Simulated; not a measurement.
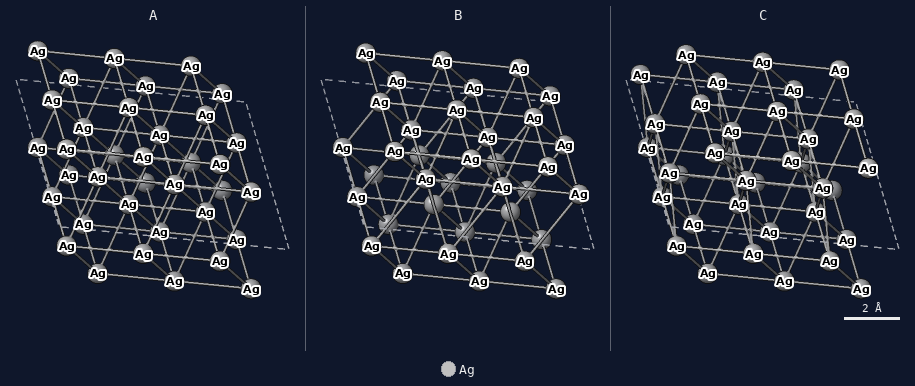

Frames of a one-coordinate scan of solid Ag (Im-3m). Style: ball-and-stick. Shown: the layers on both sides of the dashed plane, obliquely from above.

Level of theory: DFT r2SCAN, scalar-relativistic, plane waves, PAW. Settings: plane-wave cutoff 500 eV; k-point mesh 17 × 17 × 5; occupations gaussian; smearing width 0.15 eV; no spin polarisation. Energies (free energies at the smearing named) are counted from the cell as listed in its source, which wasn't relaxed.

Question: Which coordinate changes from frame to frame?

Answer: The crystal above a cut along the (0 1 1) plane of the conventional cell (between a plane of Ag below and one of Ag above, 2.34 Å apart) is slid rigidly by fractions of an in-plane lattice vector 2.87 Å long (a generalised stacking fault). In the frames the slip is 0.00 (A), 0.30 (B), 0.50 (C). One cut stands in each cell, which starts 9.4 Å high; nothing is relaxed, and the dashed outline marks the cut. Their energies are 0.0 mJ/m², 147.4 mJ/m², 217.4 mJ/m².

Time and hardware: 6 of the runs behind this (r2SCAN single point; inputs of 4 atoms) took 37 s to 2 min of wall time each (median 1.8 min), on 2 threads of Intel Xeon Platinum 8375C (Ice Lake). The hosts were shared with other jobs. The program was a development build.
